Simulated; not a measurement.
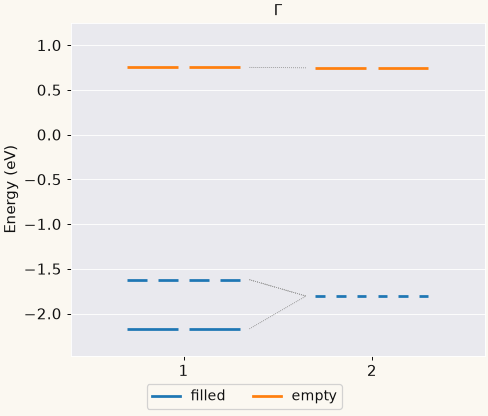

Levels at Γ, each bar one state with spin counted. Zero is the valence top without spin-orbit coupling, and the two sets are aligned on the mean of the six top valence states at Γ.

System: rocksalt AgBr, space group Fm-3m (No. 225), 2 atoms in the primitive cell; cubic a = 5.772 Å. Run without spin-orbit coupling: PBE, all-electron LAPW, 7×7×7 k mesh, Fermi-Dirac smearing of 0.03 eV. Run with it: PBE, all-electron LAPW, 7×7×7 k mesh, Fermi-Dirac smearing of 0.03 eV. Neither carries moments.

Which column includes spin-orbit coupling?

Column 1: it splits levels that are degenerate in column 2.

How does spin-orbit coupling split the valence top at Γ?

The threefold valence top at Γ (six states with spin) splits into a fourfold level on top and a twofold one 0.55 eV below it, the split-off level.

What happens to the direct gaps?

The vertical gap goes from 2.55 to 2.37 eV at Γ. A third of the splitting is 0.18 eV, which accounts for the change at Γ: the fourfold level rises by about that much.

LDA, GGA and most meta-GGA functionals understate gaps.

Of two timed runs behind this (inputs of 2 atoms), the shorter took 11 s of wall time and the longer 28 s, on one thread of Intel Xeon 6975P-C (Granite Rapids), where recorded. Some hosts were shared, so the times are rough. The program was a development build.
